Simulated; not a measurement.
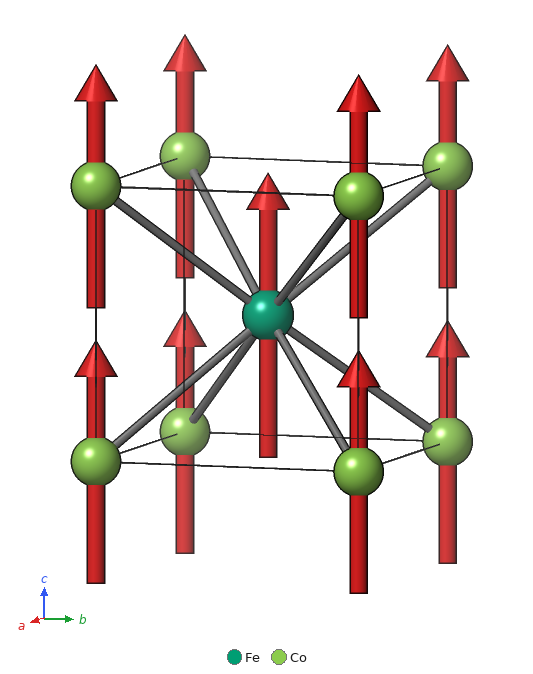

Drawn in the ball-and-stick manner and seen slightly off an axis. The simulation cell is drawn as a box. Arrows are the site magnetic moments above 0.25 μB; longer means larger, and red and blue are up and down (without spin-orbit coupling the axis itself is arbitrary).

This is the state reached for FeCo. Computational set-up: DFT r2SCAN, scalar-relativistic, plane waves, PAW, cutoff 500 eV, k-grid 12×12×12, Gaussian smearing of 0.05 eV, collinear spins.

Q: Name the magnetic order and give the moments.

A: Ferromagnetic (within this cell). Site moments: 1 Fe +3.1 μB and 1 Co +2.0 μB. The net spin moment of the whole cell is 4.8 μB.

Source of the structure: a structure as deposited in the Crystallography Open Database. The cell was then strained or its atoms displaced on purpose. An electronic-structure calculation with the program was run on it.

At this level of theory the cell isn't at rest (force components up to 1.0 eV/Å), so its distances can differ from those at equilibrium, the more so the softer the solid, and its magnetic state may change on relaxation.

Run time: the r2SCAN single point behind this (2 atoms in its input) needed 19 s of wall time on 4 threads of Arm Neoverse V2, with a peak memory of 0.62 GiB. Command: `dft run input.yaml --threads 4 --pin off --max-ram 7168MiB --backend cpu --events-out ev --progress --plain --runs-dir out`. The host was shared, so the time is rough. The program was a development build.
